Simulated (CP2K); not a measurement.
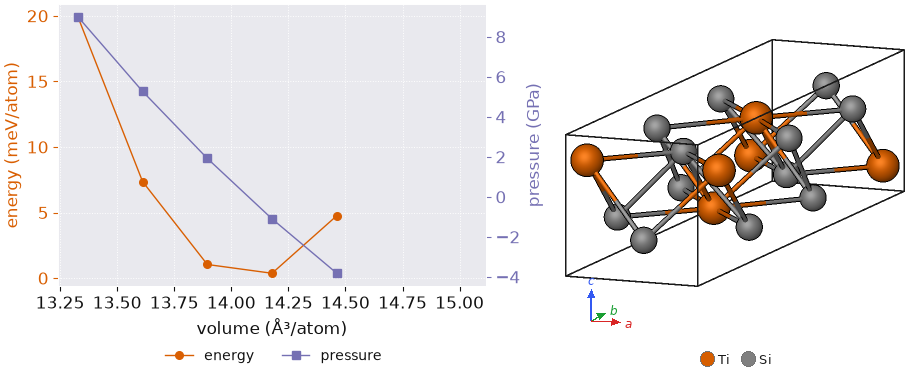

The plot gives the computed energy and pressure against volume for TiSi₂, space group Cmcm (No. 63). The conventional cell is drawn beside the plot.

Starting cell:
```
CELL_PARAMETERS angstrom
6.98595 0.00000 0.00000
-6.09399 3.41567 0.00000
0.00000 0.00000 3.56517
ATOMIC_POSITIONS crystal
Ti 0.10312 0.89688 0.25000
Ti 0.89688 0.10312 0.75000
Si 0.75031 0.24969 0.25000
Si 0.24969 0.75031 0.75000
Si 0.44175 0.55825 0.25000
Si 0.55825 0.44175 0.75000
```

Computed with CP2K 2026.2: DFT in Gaussian orbitals with a plane-wave density, no spin polarisation; energies at scaled volumes of the given cell, shape and fractions fixed, counted from the fit's minimum, third-order Birch-Murnaghan fit. Level: PBEsol.

k mesh 8×8×8; occupations Fermi–Dirac; smearing width 0.05 eV; potentials GTH PBE with UZH TZVP basis; density cutoff 6123 eV; program settings ngrids 5, basis sets Ti TZVP-MOLOPT-PBE-GTH-q12, basis sets Si TZVP-MOLOPT-PBE-GTH-q4, cutoff ry 450 Ry, rel cutoff ry 60 Ry.

The points at volume 14.75 Å³/atom and 15.03 Å³/atom are left out of the plot. What values does the calculation give there?

```tsv
volume (Å³/atom)	energy (meV/atom)	pressure (GPa)
14.75	13.59	-6.26
15.03	26.65	-8.46
```

Note: the atomic fractions, and in a volume scan the shape, are frozen while scaling, which makes layered, chain and framework solids too stiff.

The PBEsol equation of state behind this (6 atoms in its input) needed 10 min on 3 threads of Arm Neoverse V1. The host was shared, so the time is rough.
